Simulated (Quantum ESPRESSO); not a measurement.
The calculation's input:

```
&CONTROL
  calculation = 'scf'
  prefix = 'pwscf'
  outdir = './tmp'
  pseudo_dir = './pseudo'
  tprnfor = .true.
  tstress = .true.
  disk_io = 'low'
/
&SYSTEM
  ibrav = 0
  nat = 2
  ntyp = 1
  ecutwfc = 84
  nbnd = 24
  input_dft = 'blyp'
  occupations = 'smearing'
  smearing = 'fd'
  degauss = 0.00367493
/
&ELECTRONS
  conv_thr = 4d-10
  electron_maxstep = 120
  mixing_beta = 0.5
/
ATOMIC_SPECIES
Ru   101.0700 Ru.upf
CELL_PARAMETERS angstrom
   2.7058000000    0.0000000000    0.0000000000
  -1.3529000000    2.3432915376    0.0000000000
   0.0000000000    0.0000000000    4.2819000000
ATOMIC_POSITIONS crystal
Ru     0.6666666667    0.3333333333    0.7500000000
Ru     0.3333333333    0.6666666667    0.2500000000
K_POINTS automatic
11 11 6 0 0 0
```

Run with:

```sh
OMP_NUM_THREADS=1 pw.x -in pw.in > pw.out
OMP_NUM_THREADS=1 pp.x -in pp_density.in > pp_density.out
OMP_NUM_THREADS=1 pp.x -in pp_potential.in > pp_potential.out
OMP_NUM_THREADS=1 pp.x -in pp_elf.in > pp_elf.out
OMP_NUM_THREADS=1 pw.x -in bands.in > bands.out
```

Below, planes, directions and counts refer to the conventional cell (a = 2.71 Å, b = 2.71 Å, c = 4.28 Å, α = 90.00°, β = 90.00°, γ = 120.00°).

Space group P6₃/mmc; computed pressure about 20 GPa in this cell.

These are results of Kohn-Sham DFT of a periodic cell, BLYP, PseudoDojo 0.4.1 SR PBE standard in Quantum ESPRESSO, not measurements.

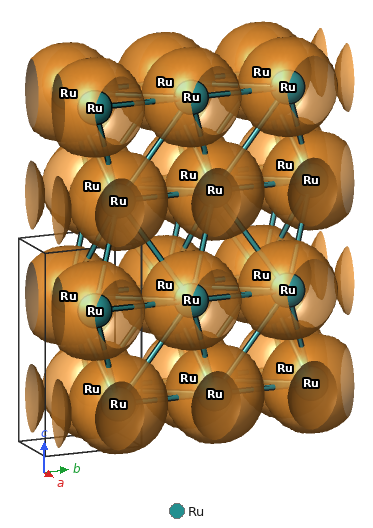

Ru. Isosurface of the valence charge density (pseudo) at 0.6 e/Å³ (orange), seen slightly off an axis. Sticks mark near contacts.

The density is the valence pseudo-density of a pseudopotential calculation; it isn't the true density close to the nuclei.

Q: Which contacts does the surface bridge?

A: At this value the density breaks into separate islands; it holds about 80 % of the electrons treated as valence. It bridges none of the near contacts. It is pinched off along the sampled Ru–Ru (2.65 Å) and Ru–Ru (2.71 Å) contacts. On the grid the lowest density along these lines, outside the cores, is 0.43 e/Å³ (Ru–Ru, 2.65 Å) and 0.4 e/Å³ (Ru–Ru, 2.71 Å).

The BLYP band structure behind this (2 atoms in its input) took 48 s (wall time) on one thread of Intel Xeon at 2.6 GHz (Ice Lake). The host was shared with other jobs. Quantum ESPRESSO was version 7.5.
